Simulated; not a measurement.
Take the following structure.

```
Mg O
1.0
     4.21413    0.00000    0.00000
     0.00000    4.21413    0.00000
     0.00000    0.00000    4.21413
Mg O
4 4
Cartesian
  0.0000 0.0000 0.0000
  0.0000 2.1071 2.1071
  2.1071 0.0000 2.1071
  2.1071 2.1071 0.0000
  0.0000 2.1071 0.0000
  0.0000 0.0000 2.1071
  2.1071 2.1071 2.1071
  2.1071 0.0000 0.0000
```

Q: Before looking at a picture, describe the arrangement of atoms.

A: The stoichiometry is MgO. It belongs to space group Fm-3m (No. 225) and has a face-centred cubic lattice. In terms of structure types, this is rock salt (NaCl type). Cell content 4 Mg, 4 O; Z = 4. The neighbours of Mg are six O in an octahedral arrangement at 2.11 Å. O bonds to six Mg in an octahedral arrangement at 2.11 Å. The bonds build a three-dimensional framework.

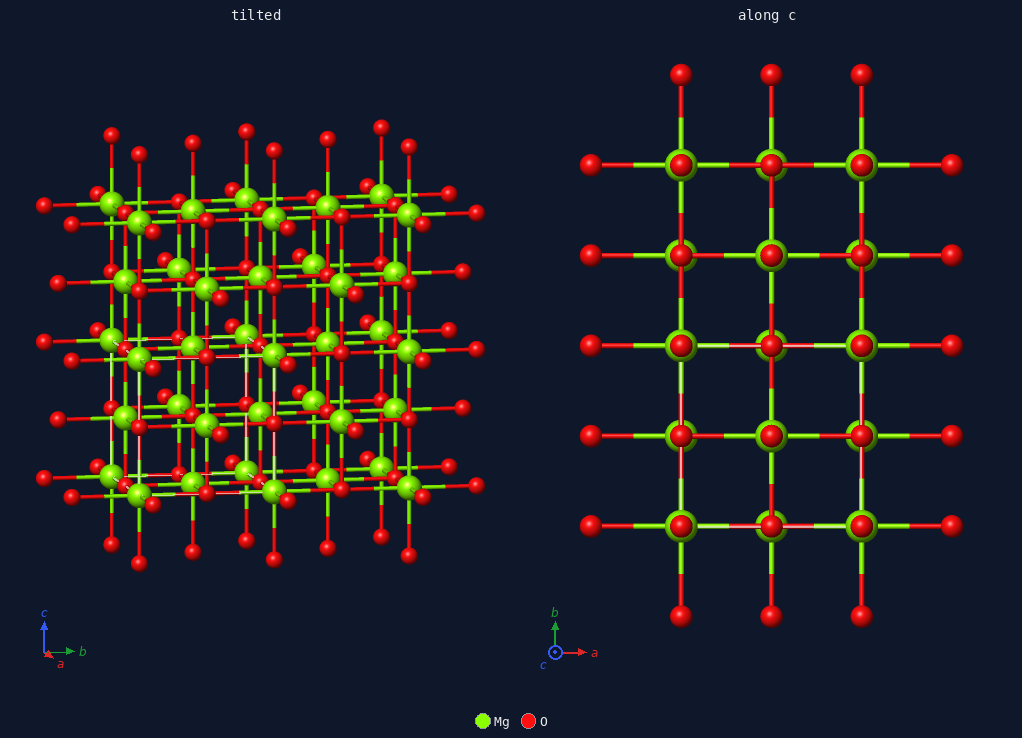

Shown here is a ball-and-stick view of the crystal, taken slightly off an axis and along the c axis. Shown are 1×2×2 repeats of the conventional unit cell, one of them outlined in solid lines. Some neighbours outside the box are added. Colours: magnesium green, oxygen red.

The cell started as a measured structure from the Crystallography Open Database. The picture shows the end point of a geometry optimisation with DFT PBEsol, scalar-relativistic, plane waves, PAW.

Time and hardware: the PBEsol cell relaxation behind this (8 atoms in its input) needed 67 s (wall time) on one thread of Intel Xeon 6975P-C (Granite Rapids), with a peak memory of 0.54 GiB. The command was `dft run input.yaml --threads 1 --pin off --max-ram 2560MiB --backend cpu --events-out ev --progress --plain --runs-dir out`. The host was shared, and the program was a development build.
